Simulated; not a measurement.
## A point defect in MgO: an electron-density study

Supercell: a = 7.34 Å, b = 7.34 Å, c = 11.26 Å, α = 102.18°, β = 102.18°, γ = 110.64°.

All numbers below come from DFT PBE, scalar-relativistic, plane waves, PAW.

Core electrons are frozen (PAW), so the maps are meaningful between the atoms, not at the nuclei.

## 1. The defect

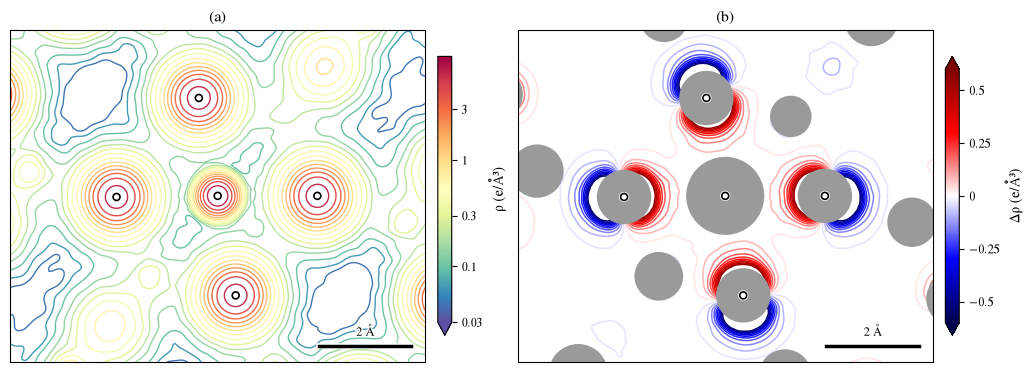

A point defect in MgO, in a 48-site supercell (relaxed): (a) valence pseudo-density and (b) its difference from the perfect crystal, on a plane through the defect site (centre) and two of its neighbours; periodic copies of the defect may show near the edges. Circles mark nuclei; grey discs cover the cores in (b).

Host space group P6_3/mmc; k mesh 2×2×2, Gaussian smearing of 0.05 eV; spin-polarised. The host cell comes from a database of computed structures, not from a measurement. Periodic copies of the defect are only 7.3 Å apart, so its states may overlap. The defect started at one place with small seeded moments; other sites and spin states weren't tried.

**Which defect is it: a magnesium vacancy, interstitial Li or an oxygen vacancy?**

Interstitial Li: the cell holds an extra atom off the host sites. Counted by group (filled d shells left out), the cell holds 1 valence electron more than the perfect one, and no moment. The electron count is odd, yet no moment remains: both spins share partly filled bands (by smearing, or filled at some k-points only), which isn't shown to be the ground state.

## 2. States near the Fermi level

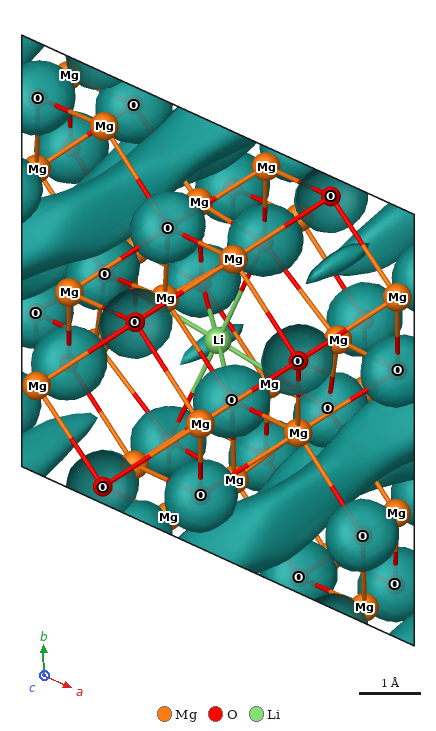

Interstitial Li in MgO (48-site supercell, relaxed). Density of the Kohn–Sham states between −0.25 and +0.25 eV from the Fermi level, scaled to one electron: teal surface at 0.004 1/Å³, in the supercell (defect at the centre) seen along the c axis.

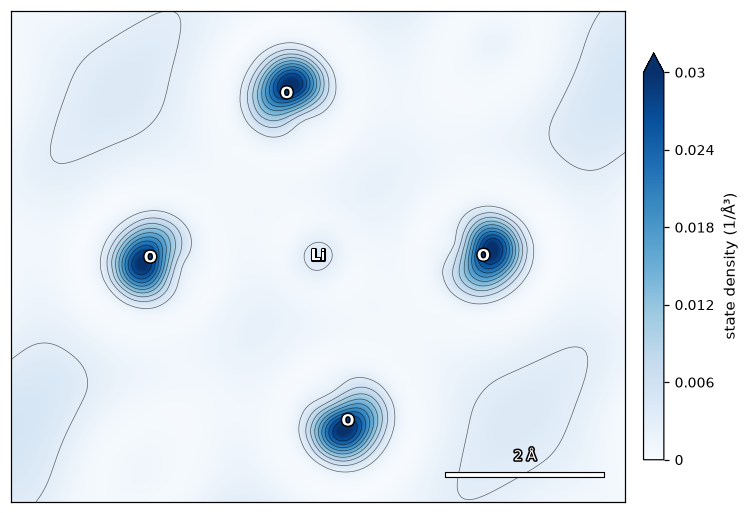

Second picture: a map on a plane through the defect site (centre) and two of its neighbours; periodic copies of the defect may show near the edges.

**Is this a localised defect state, and where does it sit?**

The summed density of these states is spread over much of the cell: about 25 % lies on the 13 atoms within 2.5 Å of the site, out of 49.
- Shares are sums over atomic cells sized by the Bader volumes.
- Projected on a minimal set of atomic orbitals, a measure other than the cells, its character is Mg 3s (60 %), O 2s (20 %) and O 2p (15 %).
- The window holds 2.0 one-electron states a cell.
- The perfect supercell's gap on this k mesh is 3.5 eV (semilocal functionals narrow gaps, and a coarse mesh can miss the band edges).
- The defect cell has no gap at its Fermi level, and these states belong to a host band.

## 3. Changing the charge

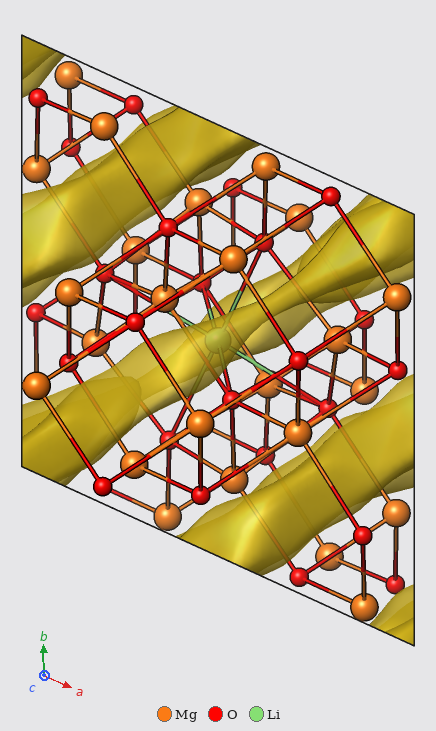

Interstitial Li in MgO (48-site supercell, charge +1 at the neutral defect's positions). Change of density from the neutral defect, for each electron removed, positive where density is lost: yellow surfaces at +0.004, none at −0.004 1/Å³, in the supercell (defect at the centre) seen along the c axis (the regions close to the nuclei are left out). Cores are masked to 0.9 Å (Mg), 0.6 Å (O) and 0.8 Å (Li).

Host space group P6_3/mmc; k mesh 2×2×2, Gaussian smearing of 0.05 eV; spin-polarised; the charge is compensated by a uniform background, with no correction for the cell's size. The Li atom has relaxed 0.7 Å away from where it was put; distances are from its end position. The host cell comes from a database of computed structures, not from a measurement. Periodic copies of the defect are only 7.3 Å apart, so its states may overlap. The defect started at one place with small seeded moments; other sites and spin states weren't tried.

**Where does the charge come from or go?**

The map is the change of the whole density, so it holds the host's screening as well as the carrier: under 10 % of it stands above the even share that like atoms far from the site hold, and about 25 % lies on the 13 atoms within 2.5 Å of the site, out of 49.
- Shares are sums over atomic cells sized by the Bader volumes.
- Neither charge state keeps a moment in this calculation; in the one with an odd electron count both spins share partly filled bands, which isn't shown to be the ground state.
- The neutral cell has no gap at its Fermi level: its highest electrons sit in a partly filled band, so moments needn't be whole; PBE's narrow gaps, its spreading of carriers and the small cell can add to this.

Run times: 2.8 min (neutral defect), 7.8 s (perfect supercell), 2.4 min (state densities) and 2.5 min (charged defect), on 4 threads of Arm Neoverse V2, on a shared host.
